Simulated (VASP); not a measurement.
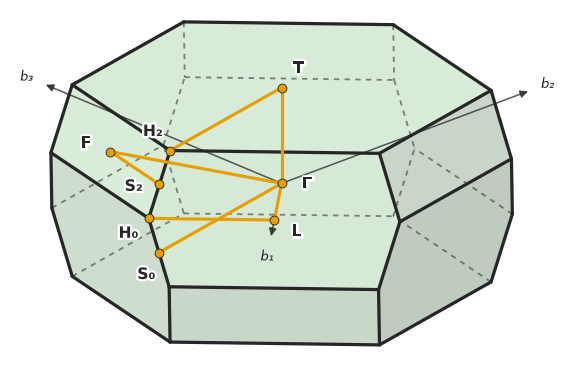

The figure shows the first Brillouin zone with its special points and a band path. Crystal: InGaP₂, a cell listed in the Materials Project, as set up for an electronic-structure calculation. Symmetry computed with spglib at a tolerance of 0.002 Å; standard conventional cell.

Labels and path follow the convention of Hinuma et al. (2017), as computed by seekpath; the arrows show the directions of the reciprocal primitive vectors b₁, b₂, b₃.

Q: Name the Bravais lattice of the crystal.

A: A rhombohedral lattice (hR; extended symbol hR1). The zone is a truncated octahedron in its combinatorial type: 14 faces (6 with 4 edges, 8 with 6 edges), 36 edges, 24 vertices.

Q: In which order does the conventional band path visit the special points?

A: Γ–T–H₂ | H₀–L–Γ–S₀ | S₂–F–Γ

Time and hardware: the PBE single point behind this (4 atoms in its input) needed 4.9 min of wall time on one MPI rank of AMD EPYC 9R45 (Zen 5). Launch command: `mpirun -np 1 vasp_std > vasp.out`. The host was shared with other jobs, which can slow a run.
